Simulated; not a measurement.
In₆GaP₈: nudged elastic band (part 1 of 3)

- system: In₆GaP₈ (defect cell, 15 atoms in the cell)
- method: DFT PBE, scalar-relativistic, plane waves, PAW, no spin polarisation

The structure derives from a Materials Project entry. It belongs to a series of runs on one base structure; here: climbing-image band for the jump of Ga by 4.21 A.

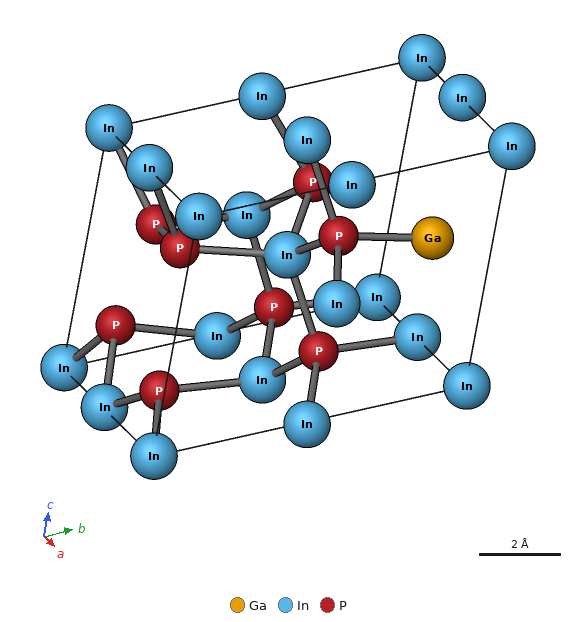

Figure 1. The starting structure (ball-and-stick view of the cell of the calculation, seen slightly off an axis). An atom can appear more than once, as a periodic image.

## Key numbers

| quantity | value |
| --- | --- |
| outcome | converged |
| highest image above the start | 1.838 eV |
| highest image above the end | 1.838 eV |
| electrons treated | 131 |
| hardware | 4 threads of Intel Xeon (Granite Rapids), 32 GiB of memory available, shared host |
| wall time | 11 min (CPU time 33 min) |
| peak memory | 2.5 GiB |

## Notes

The order of the saddle point was not checked.

## Input file
```yaml
crystal:
  lattice:
    - [0.0, 5.9597880294, -5.9597880294]
    - [-5.9597880294, 0.0, -5.9597880294]
    - [-5.9597880294, 5.9597880294, 0.0]
  atoms:
    - { symbol: Ga, position: [0.5395332614, -0.0395332614, 0.4604667386] }
    - { symbol: In, position: [0.4708443212, 0.5108627852, 0.4967832075] }
    - { symbol: In, position: [0.0215096861, 0.5108627852, 0.4967832075] }
    - { symbol: In, position: [0.4708443212, -0.0032167925, 0.0108627852] }
    - { symbol: In, position: [0.0215096861, 0.9967832075, 0.0108627852] }
    - { symbol: In, position: [0.5064586364, 0.4935413636, -0.0064586364] }
    - { symbol: In, position: [0.0073880685, 0.4926119315, -0.0073880685] }
    - { symbol: P, position: [0.6402321501, 0.10915907, 0.1103766299] }
    - { symbol: P, position: [0.1018628335, 0.1136351888, 0.1826391442] }
    - { symbol: P, position: [0.627846459, 0.6200777085, 0.1200777085] }
    - { symbol: P, position: [0.131998124, 0.6200777085, 0.1200777085] }
    - { symbol: P, position: [0.4931999251, 0.1410612655, 0.6410612655] }
    - { symbol: P, position: [0.2246775438, 0.1410612655, 0.6410612655] }
    - { symbol: P, position: [0.6402321501, 0.6103766299, 0.60915907] }
    - { symbol: P, position: [0.1018628335, 0.6826391442, 0.6136351888] }
basis:
  ecutwfc: 420
  xc_grid: 2
kpoints:
  mp_grid: { grid: [3, 3, 3], shift: [0.0, 0.0, 0.0] }
hamiltonian:
  xc: pbe
scf:
  occupations: { method: gaussian, width: 0.02 }
output:
  forces: true
neb:
  images: 3
  f_tol: 0.05
  max_iterations: 70
  order_check: false
  final_atoms:
    - { symbol: Ga, position: [0.0396444059, -0.0396444059, 0.4603555941] }
    - { symbol: In, position: [0.5214903344, 0.5108349011, 0.4966976165] }
    - { symbol: In, position: [-0.0290228519, 0.5108349011, 0.4966976165] }
    - { symbol: In, position: [0.5214903344, -0.0033023835, 0.0108349011] }
    - { symbol: In, position: [-0.0290228519, 0.9966976165, 0.0108349011] }
    - { symbol: In, position: [0.5069282645, 0.4930717355, -0.0069282645] }
    - { symbol: In, position: [0.006589036, 0.493410964, -0.006589036] }
    - { symbol: P, position: [0.6018129683, 0.1143242031, 0.1820498603] }
    - { symbol: P, position: [0.1402997604, 0.1091266979, 0.1102737813] }
    - { symbol: P, position: [0.6320754648, 0.6201869569, 0.1201869569] }
    - { symbol: P, position: [0.1275506215, 0.6201869569, 0.1201869569] }
    - { symbol: P, position: [0.7248617754, 0.1409741075, 0.6409741075] }
    - { symbol: P, position: [-0.0068099904, 0.1409741075, 0.6409741075] }
    - { symbol: P, position: [0.6018129683, 0.6820498603, 0.6143242031] }
    - { symbol: P, position: [0.1402997604, 0.6102737813, 0.6091266979] }
```

Run as:
```bash
dft run input.yaml --threads 4 --pin off --max-ram 10240MiB --backend cpu --events-out ev --progress --plain --runs-dir out
```

## What the program printed
```
Warning: neb: disabling space-group detection — the band's intermediate images generally break the endpoint symmetry, so no spatial operation reduces the k-mesh or symmetrises the density, except that a semilocal band can use its path's symmetry ahead of convergence; time reversal is kept, so that k and −k are solved as one point where they differ and the mesh holds both, and exact exchange and, on two spinor components, a DFT+U term hold to it where the run has them: on two components no moment then forms, and a state that bears one, which a typed moment (crystal.atoms[].spin; refused beside efield: under a hybrid functional) reaches, can lie lower, under hf by electronvolts; crystal.symmetry.detect: false (a key that needs symmetry detection or time reversal refuses this as the deck is read) with time_reversal: false beside it drops time reversal too
Engine: dft, x86_64-unknown-linux-gnu
Pseudopotentials: kind: paw
Pseudopotential: Ga, paw, valence charge 13, recommended cutoff 420 eV (normal), Ga.paw
Pseudopotential: In, paw, valence charge 13, recommended cutoff 420 eV (normal), In.paw
Pseudopotential: P, paw, valence charge 5, recommended cutoff 420 eV (normal), P.paw
Functional definition: PBE
  parameter kappa = 0.804
  parameter beta = 0.06672455060314922
  exchange = pbe_x(kappa = kappa, mu = beta*pi^2/3)
  correlation = pbe_c(beta = beta)
parallel-image band execution: 3 concurrent image workers
NEB image 0
Crystal: 15 atoms, lattice volume = 423.372 Å³
Basis set: ecut = 420 eV, 8363 PW (Γ), exchange–correlation on 120×120×120 points (8 copies of the dense FFT grid, shifted against one another)
Bands: 81, of which v1, the nominal top of the filled ones, is band 66 counted from 1 (65 counted from 0)
Symmetry: 1 space group operations
k-points: 14 of 27 (time reversal used)
Non-local potential: Ga, projectors of the file, l = 0: 2, l = 1: 2, l = 2: 3, l = 3: 1
Non-local potential: In, projectors of the file, l = 0: 2, l = 1: 2, l = 2: 2, l = 3: 2
Non-local potential: P, projectors of the file, l = 0: 2, l = 1: 2, l = 2: 2
PAW form: soft (Blöchl's): semilocal exchange-correlation on the pseudo side does not see the compensation charge
PAW one-centre angular grid: Ga, 590 points (default); XC on 64 Gauss nodes
PAW one-centre angular grid: In, 590 points (default); XC on 64 Gauss nodes
PAW one-centre angular grid: P, 110 points (default); XC on 64 Gauss nodes
Initial density: superposition of atomic densities (neutral atoms: chi_scale 0, normalization atom), corrected by the library's trained network
Initial wavefunctions: pseudopotential atomic-orbital guess
Functional: x = pbe(κ = 0.804, μ = 0.2195149727645171), c = pbe(β = 0.06672455060314922)
SCF iter   1: F=—  HF=-43416.659930 eV  |F-HF|=—  |Δ(HF+E_count)|=         —  Δρ=3.91e-3  dr2=2.07e-1  ethr=1.77e-3  ⟨swp⟩=8.6  Hψ=5418  notcnv=0  defer=15
preconditioner: auto → LDOS  [insulator: Δε(μ)=0.044 eV  Ē_g=12.739 eV  σ=0.020 eV  W_gap=0.66  n_scr=64 (ndim 8)  ℏωp=20.7 eV  f_vac=0.070  D(μ)=9.50/eV (n_scr^D=58)  ε∞_Penn≈3.6  β→1.0]
SCF iter   2: F=—  HF=-43416.615160 eV  |F-HF|=—  |Δ(HF+E_count)|=   4.48e-2  Δρ=2.14e-3  dr2=4.22e-2  ethr=1.58e-4  ⟨swp⟩=3.0  Hψ=2207  notcnv=0  defer=124
SCF iter   3: F=—  HF=-43416.611552 eV  |F-HF|=—  |Δ(HF+E_count)|=   3.61e-3  Δρ=1.41e-3  dr2=2.50e-2  ethr=3.22e-5  ⟨swp⟩=3.0  Hψ=2110  notcnv=0  defer=124
SCF iter   4: F=—  HF=-43416.607220 eV  |F-HF|=—  |Δ(HF+E_count)|=   4.33e-3  Δρ=7.11e-4  dr2=8.87e-3  ethr=1.90e-5  ⟨swp⟩=2.1  Hψ=2021  notcnv=0  defer=124
SCF iter   5: F=—  HF=-43416.606060 eV  |F-HF|=—  |Δ(HF+E_count)|=   1.16e-3  Δρ=5.02e-4  dr2=3.38e-3  ethr=6.77e-6  ⟨swp⟩=2.1  Hψ=1989  notcnv=0  defer=124
SCF iter   6: F=—  HF=-43416.605279 eV  |F-HF|=—  |Δ(HF+E_count)|=   7.81e-4  Δρ=2.50e-4  dr2=8.15e-4  ethr=2.58e-6  ⟨swp⟩=2.0  Hψ=1964  notcnv=0  defer=124
SCF iter   7: F=—  HF=-43416.605119 eV  |F-HF|=—  |Δ(HF+E_count)|=   1.60e-4  Δρ=1.27e-4  dr2=2.16e-4  ethr=6.22e-7  ⟨swp⟩=2.0  Hψ=1927  notcnv=0  defer=124
SCF iter   8: F=—  HF=-43416.605117 eV  |F-HF|=—  |Δ(HF+E_count)|=   2.24e-6  Δρ=7.59e-5  dr2=8.86e-5  ethr=1.65e-7  ⟨swp⟩=2.0  Hψ=1239  notcnv=0  defer=124
SCF iter   9: F=—  HF=-43416.605299 eV  |F-HF|=—  |Δ(HF+E_count)|=   1.82e-4  Δρ=4.28e-5  dr2=3.00e-5  ethr=6.77e-8  ⟨swp⟩=2.0  Hψ=1365  notcnv=0  defer=124
SCF iter  10: F=—  HF=-43416.605293 eV  |F-HF|=—  |Δ(HF+E_count)|=   5.93e-6  Δρ=2.35e-5  dr2=6.21e-6  ethr=2.29e-8  ⟨swp⟩=2.0  Hψ=1352  notcnv=0  defer=124
SCF iter  11: F=—  HF=-43416.605292 eV  |F-HF|=—  |Δ(HF+E_count)|=   9.31e-7  Δρ=7.24e-6  dr2=5.39e-7  ethr=4.74e-9  ⟨swp⟩=2.1  Hψ=1959  notcnv=0  defer=124
SCF iter  12: F=—  HF=-43416.605292 eV  |F-HF|=—  |Δ(HF+E_count)|=   1.10e-8  Δρ=3.39e-6  dr2=1.13e-7  ethr=4.12e-10  ⟨swp⟩=2.7  Hψ=1970  notcnv=0  defer=124
SCF iter  13: F=-43416.605292 eV  HF=-43416.605292 eV  |F-HF|=1.13e-8  |Δ(HF+E_count)|=   1.44e-8  Δρ=1.35e-6  dr2=1.65e-8  ethr=7.63e-11  ⟨swp⟩=4.9  Hψ=3459  notcnv=0
SCF 1 converged in 13 iterations: F = -43416.605292 eV  dr2 = 1.65e-8
  greatest PAW one-centre occupation: 0.995 electrons in one spin orbital (limit 2), on the Ga atom at site 0 (counted from 0), in its partial waves of l = 2
NSCF: frozen V_eff on 14 k-points
NEB image 4
SCF iter   1: F=—  HF=-43416.662220 eV  |F-HF|=—  |Δ(HF+E_count)|=         —  Δρ=3.91e-3  dr2=2.07e-1  ethr=1.77e-3  ⟨swp⟩=8.6  Hψ=5337  notcnv=0  defer=14
preconditioner: auto → LDOS  [insulator: Δε(μ)=0.037 eV  Ē_g=12.740 eV  σ=0.020 eV  W_gap=0.62  n_scr=64 (ndim 8)  ℏωp=20.7 eV  f_vac=0.070  D(μ)=10.33/eV (n_scr^D=58)  ε∞_Penn≈3.6  β→1.0]
SCF iter   2: F=—  HF=-43416.616676 eV  |F-HF|=—  |Δ(HF+E_count)|=   4.55e-2  Δρ=2.14e-3  dr2=5.23e-2  ethr=1.58e-4  ⟨swp⟩=3.0  Hψ=2332  notcnv=0  defer=124
SCF iter   3: F=—  HF=-43416.614100 eV  |F-HF|=—  |Δ(HF+E_count)|=   2.58e-3  Δρ=1.68e-3  dr2=3.17e-2  ethr=4.00e-5  ⟨swp⟩=3.0  Hψ=2107  notcnv=0  defer=124
SCF iter   4: F=—  HF=-43416.607916 eV  |F-HF|=—  |Δ(HF+E_count)|=   6.18e-3  Δρ=8.41e-4  dr2=1.14e-2  ethr=2.42e-5  ⟨swp⟩=2.8  Hψ=2050  notcnv=0  defer=124
SCF iter   5: F=—  HF=-43416.606498 eV  |F-HF|=—  |Δ(HF+E_count)|=   1.42e-3  Δρ=5.65e-4  dr2=5.37e-3  ethr=8.74e-6  ⟨swp⟩=2.0  Hψ=1960  notcnv=0  defer=124
SCF iter   6: F=—  HF=-43416.605453 eV  |F-HF|=—  |Δ(HF+E_count)|=   1.04e-3  Δρ=3.04e-4  dr2=1.22e-3  ethr=4.10e-6  ⟨swp⟩=2.1  Hψ=1936  notcnv=0  defer=124
SCF iter   7: F=—  HF=-43416.605214 eV  |F-HF|=—  |Δ(HF+E_count)|=   2.39e-4  Δρ=1.50e-4  dr2=3.30e-4  ethr=9.31e-7  ⟨swp⟩=2.0  Hψ=1927  notcnv=0  defer=124
SCF iter   8: F=—  HF=-43416.605189 eV  |F-HF|=—  |Δ(HF+E_count)|=   2.45e-5  Δρ=8.85e-5  dr2=1.26e-4  ethr=2.52e-7  ⟨swp⟩=2.0  Hψ=1237  notcnv=0  defer=124
SCF iter   9: F=—  HF=-43416.605173 eV  |F-HF|=—  |Δ(HF+E_count)|=   1.64e-5  Δρ=5.46e-5  dr2=4.71e-5  ethr=9.65e-8  ⟨swp⟩=2.0  Hψ=1244  notcnv=0  defer=124
SCF iter  10: F=—  HF=-43416.605344 eV  |F-HF|=—  |Δ(HF+E_count)|=   1.71e-4  Δρ=2.52e-5  dr2=6.85e-6  ethr=3.59e-8  ⟨swp⟩=2.7  Hψ=1876  notcnv=0  defer=124
SCF iter  11: F=—  HF=-43416.605343 eV  |F-HF|=—  |Δ(HF+E_count)|=   8.01e-7  Δρ=8.97e-6  dr2=7.27e-7  ethr=5.23e-9  ⟨swp⟩=3.0  Hψ=2225  notcnv=0  defer=124
SCF iter  12: F=—  HF=-43416.605343 eV  |F-HF|=—  |Δ(HF+E_count)|=   6.51e-8  Δρ=3.96e-6  dr2=1.40e-7  ethr=5.55e-10  ⟨swp⟩=2.0  Hψ=1867  notcnv=0  defer=124
SCF iter  13: F=-43416.605343 eV  HF=-43416.605344 eV  |F-HF|=1.93e-8  |Δ(HF+E_count)|=   2.68e-8  Δρ=1.89e-6  dr2=2.45e-8  ethr=7.63e-11  ⟨swp⟩=5.0  Hψ=3445  notcnv=0
SCF 2 converged in 13 iterations: F = -43416.605343 eV  dr2 = 2.45e-8
[... from here on the iterations of each SCF are left out, up to the last one ...]
NSCF: frozen V_eff on 14 k-points
NEB end point (image 0): max|allowed force component| = 1.536e-2 eV/Å (the criterion of neb.relax_end_points is 1.000e-2)
NEB end point (image 4): max|allowed force component| = 5.911e-3 eV/Å (the criterion of neb.relax_end_points is 1.000e-2)
NEB image 1
preconditioner: auto → LDOS  [insulator: Δε(μ)=0.054 eV  Ē_g=12.590 eV  σ=0.020 eV  W_gap=0.87  n_scr=64 (ndim 8)  ℏωp=20.7 eV  f_vac=0.046  D(μ)=4.64/eV (n_scr^D=14)  ε∞_Penn≈3.7  β→1.0]
SCF 3 converged in 10 iterations: F = -43414.303927 eV  dr2 = 2.98e-8
NEB image 2
preconditioner: auto → LDOS  [insulator: Δε(μ)=0.072 eV  Ē_g=12.532 eV  σ=0.020 eV  W_gap=0.51  n_scr=64 (ndim 8)  ℏωp=20.7 eV  f_vac=0.027  D(μ)=2.32/eV (n_scr^D=8)  ε∞_Penn≈3.7  β→1.0]
SCF 4 converged in 8 iterations: F = -43412.515251 eV  dr2 = 4.23e-8
NEB image 3
preconditioner: auto → LDOS  [insulator: Δε(μ)=0.053 eV  Ē_g=12.591 eV  σ=0.020 eV  W_gap=0.87  n_scr=64 (ndim 8)  ℏωp=20.7 eV  f_vac=0.047  D(μ)=4.66/eV (n_scr^D=14)  ε∞_Penn≈3.7  β→1.0]
SCF 5 converged in 10 iterations: F = -43414.305643 eV  dr2 = 3.55e-8
NEB iter   1: max|band force component| = 1.901e0 eV/Å  barrier→ = 4.0900 eV  barrier← = 4.0901 eV  Δτ_max = 0.1893 Å  (54 SCF iters)
NEB image 1
Initial density: handed on by an earlier stage of this run
Initial wavefunctions: those handed on with the density
preconditioner: auto → LDOS  [insulator: Δε(μ)=0.073 eV  Ē_g=12.588 eV  σ=0.020 eV  W_gap=0.90  n_scr=64 (ndim 8)  ℏωp=20.7 eV  f_vac=0.043  D(μ)=4.59/eV (n_scr^D=14)  ε∞_Penn≈3.7  β→1.0]
SCF 6 converged in 10 iterations: F = -43414.669944 eV  dr2 = 2.68e-8
NEB image 2
preconditioner: auto → LDOS  [metal: Δε(μ)=0.019 eV  Ē_g=12.520 eV  σ=0.020 eV  W_gap=0.49  n_scr=64 (ndim 8)  ℏωp=20.7 eV  f_vac=0.020  D(μ)=14.60/eV (n_scr^D=112)  β→1.0]
SCF 7 converged in 9 iterations: F = -43413.058478 eV  dr2 = 6.94e-8
NEB image 3
preconditioner: auto → LDOS  [insulator: Δε(μ)=0.073 eV  Ē_g=12.588 eV  σ=0.020 eV  W_gap=0.89  n_scr=64 (ndim 8)  ℏωp=20.7 eV  f_vac=0.043  D(μ)=4.59/eV (n_scr^D=14)  ε∞_Penn≈3.7  β→1.0]
SCF 8 converged in 10 iterations: F = -43414.671557 eV  dr2 = 2.28e-8
NEB iter   2: max|band force component| = 1.429e0 eV/Å  barrier→ = 3.5468 eV  barrier← = 3.5469 eV  Δτ_max = 0.1944 Å  (29 SCF iters)
[... from here on the SCF iterations and repeated set-up lines of each step are left out, up to the last step ...]
NEB image 1
SCF 9 converged in 9 iterations: F = -43414.934908 eV  dr2 = 6.17e-8
NEB image 2
SCF 10 converged in 12 iterations: F = -43413.312756 eV  dr2 = 5.50e-8
NEB image 3
SCF 11 converged in 9 iterations: F = -43414.937298 eV  dr2 = 6.13e-8
NEB iter   3: max|band force component| = 6.318e-1 eV/Å  barrier→ = 3.2925 eV  barrier← = 3.2926 eV  Δτ_max = 0.1932 Å  (30 SCF iters)
NEB image 1
SCF 12 converged in 9 iterations: F = -43415.101215 eV  dr2 = 1.24e-8
NEB image 2
SCF 13 converged in 10 iterations: F = -43413.411301 eV  dr2 = 8.59e-8
NEB image 3
SCF 14 converged in 9 iterations: F = -43415.114581 eV  dr2 = 2.24e-8
NEB iter   4: max|band force component| = 3.369e-1 eV/Å  barrier→ = 3.1940 eV  barrier← = 3.1940 eV  CI = image 2  Δτ_max = 0.1985 Å  (28 SCF iters)
NEB image 1
SCF 15 converged in 12 iterations: F = -43415.397867 eV  dr2 = 3.12e-8
NEB image 2
SCF 16 converged in 9 iterations: F = -43413.422157 eV  dr2 = 2.60e-8
NEB image 3
SCF 17 converged in 12 iterations: F = -43415.411097 eV  dr2 = 3.04e-8
NEB iter   5: max|band force component| = 2.472e-1 eV/Å  barrier→ = 3.1831 eV  barrier← = 3.1832 eV  CI = image 2  Δτ_max = 0.0418 Å  (33 SCF iters)
NEB image 1
SCF 18 converged in 11 iterations: F = -43415.369038 eV  dr2 = 2.74e-8
NEB image 2
SCF 19 converged in 8 iterations: F = -43413.425655 eV  dr2 = 8.38e-8
NEB image 3
SCF 20 converged in 11 iterations: F = -43415.377694 eV  dr2 = 2.88e-8
NEB iter   6: max|band force component| = 1.156e-1 eV/Å  barrier→ = 3.1796 eV  barrier← = 3.1797 eV  CI = image 2  Δτ_max = 0.0958 Å  (30 SCF iters)
NEB image 1
SCF 21 converged in 11 iterations: F = -43415.445210 eV  dr2 = 9.42e-8
NEB image 2
SCF 22 converged in 7 iterations: F = -43413.426169 eV  dr2 = 8.23e-8
NEB image 3
SCF 23 converged in 11 iterations: F = -43415.440212 eV  dr2 = 7.08e-8
NEB iter   7: max|band force component| = 8.152e-2 eV/Å  barrier→ = 3.1791 eV  barrier← = 3.1792 eV  CI = image 2  Δτ_max = 0.0540 Å  (29 SCF iters)
NEB image 1
SCF 24 converged in 10 iterations: F = -43415.399715 eV  dr2 = 9.38e-8
NEB image 2
SCF 25 converged in 8 iterations: F = -43413.426911 eV  dr2 = 4.08e-8
NEB image 3
SCF 26 converged in 8 iterations: F = -43415.435490 eV  dr2 = 3.94e-8
NEB iter   8: max|band force component| = 3.023e-2 eV/Å  barrier→ = 3.1784 eV  barrier← = 3.1784 eV  CI = image 2  Δτ_max = 0.0372 Å  (26 SCF iters)
NEB image 2
SCF 27 converged in 9 iterations: F = -43413.431076 eV  dr2 = 1.99e-8
NEB iter   9: max|band force component| = 6.984e-2 eV/Å  barrier→ = 3.1742 eV  barrier← = 3.1743 eV  CI = image 2  Δτ_max = 0.0186 Å  (9 SCF iters)
NEB image 1
SCF 28 converged in 9 iterations: F = -43415.369383 eV  dr2 = 3.78e-8
NEB image 2
SCF 29 converged in 8 iterations: F = -43413.434845 eV  dr2 = 4.24e-8
NEB image 3
SCF 30 converged in 10 iterations: F = -43415.463126 eV  dr2 = 3.24e-8
NEB iter  10: max|band force component| = 9.319e-2 eV/Å  barrier→ = 3.1704 eV  barrier← = 3.1705 eV  CI = image 2  Δτ_max = 0.0372 Å  (27 SCF iters)
NEB image 1
SCF 31 converged in 10 iterations: F = -43415.315928 eV  dr2 = 3.65e-8
NEB image 2
SCF 32 converged in 8 iterations: F = -43413.446760 eV  dr2 = 8.90e-8
NEB image 3
SCF 33 converged in 9 iterations: F = -43415.489095 eV  dr2 = 6.60e-8
NEB iter  11: max|band force component| = 1.531e-1 eV/Å  barrier→ = 3.1585 eV  barrier← = 3.1586 eV  CI = image 2  Δτ_max = 0.0688 Å  (27 SCF iters)
NEB image 1
SCF 34 converged in 10 iterations: F = -43415.213558 eV  dr2 = 5.36e-8
NEB image 2
SCF 35 converged in 8 iterations: F = -43413.483438 eV  dr2 = 8.90e-8
NEB image 3
SCF 36 converged in 9 iterations: F = -43415.514693 eV  dr2 = 7.28e-8
NEB iter  12: max|band force component| = 2.847e-1 eV/Å  barrier→ = 3.1219 eV  barrier← = 3.1219 eV  CI = image 2  Δτ_max = 0.0744 Å  (27 SCF iters)
NEB image 1
SCF 37 converged in 9 iterations: F = -43415.111971 eV  dr2 = 2.70e-8
NEB image 2
SCF 38 converged in 7 iterations: F = -43413.531857 eV  dr2 = 5.40e-8
NEB image 3
SCF 39 converged in 10 iterations: F = -43415.517084 eV  dr2 = 2.26e-8
NEB iter  13: max|band force component| = 3.557e-1 eV/Å  barrier→ = 3.0734 eV  barrier← = 3.0735 eV  CI = image 2  Δτ_max = 0.0753 Å  (26 SCF iters)
NEB image 1
SCF 40 converged in 8 iterations: F = -43415.047804 eV  dr2 = 3.39e-8
NEB image 2
SCF 41 converged in 7 iterations: F = -43413.591756 eV  dr2 = 4.42e-8
NEB image 3
SCF 42 converged in 9 iterations: F = -43415.520198 eV  dr2 = 3.40e-8
NEB iter  14: max|band force component| = 4.131e-1 eV/Å  barrier→ = 3.0135 eV  barrier← = 3.0136 eV  CI = image 2  Δτ_max = 0.0749 Å  (24 SCF iters)
NEB image 1
SCF 43 converged in 7 iterations: F = -43414.998431 eV  dr2 = 4.42e-8
NEB image 2
SCF 44 converged in 7 iterations: F = -43413.659887 eV  dr2 = 5.77e-8
NEB image 3
SCF 45 converged in 8 iterations: F = -43415.512276 eV  dr2 = 2.64e-8
NEB iter  15: max|band force component| = 4.560e-1 eV/Å  barrier→ = 2.9454 eV  barrier← = 2.9455 eV  CI = image 2  Δτ_max = 0.1507 Å  (22 SCF iters)
NEB image 1
SCF 46 converged in 9 iterations: F = -43414.919028 eV  dr2 = 1.45e-8
NEB image 2
SCF 47 converged in 8 iterations: F = -43413.820415 eV  dr2 = 8.13e-8
NEB image 3
SCF 48 converged in 9 iterations: F = -43415.494675 eV  dr2 = 4.64e-8
NEB iter  16: max|band force component| = 5.113e-1 eV/Å  barrier→ = 2.7849 eV  barrier← = 2.7849 eV  CI = image 2  Δτ_max = 0.2000 Å  (26 SCF iters)
NEB image 1
SCF 49 converged in 9 iterations: F = -43414.996995 eV  dr2 = 2.35e-8
NEB image 2
SCF 50 converged in 9 iterations: F = -43414.054974 eV  dr2 = 1.93e-8
NEB image 3
SCF 51 converged in 10 iterations: F = -43415.460759 eV  dr2 = 4.01e-8
NEB iter  17: max|band force component| = 4.999e-1 eV/Å  barrier→ = 2.5503 eV  barrier← = 2.5504 eV  CI = image 2  Δτ_max = 0.2000 Å  (28 SCF iters)
NEB image 1
SCF 52 converged in 9 iterations: F = -43415.150283 eV  dr2 = 6.07e-8
NEB image 2
SCF 53 converged in 9 iterations: F = -43414.286362 eV  dr2 = 1.51e-8
NEB image 3
SCF 54 converged in 10 iterations: F = -43415.422038 eV  dr2 = 2.53e-8
NEB iter  18: max|band force component| = 4.097e-1 eV/Å  barrier→ = 2.3189 eV  barrier← = 2.3190 eV  CI = image 2  Δτ_max = 0.1996 Å  (28 SCF iters)
NEB image 1
SCF 55 converged in 9 iterations: F = -43415.312935 eV  dr2 = 8.73e-8
NEB image 2
SCF 56 converged in 8 iterations: F = -43414.502886 eV  dr2 = 9.70e-8
NEB image 3
SCF 57 converged in 10 iterations: F = -43415.390059 eV  dr2 = 1.96e-8
```
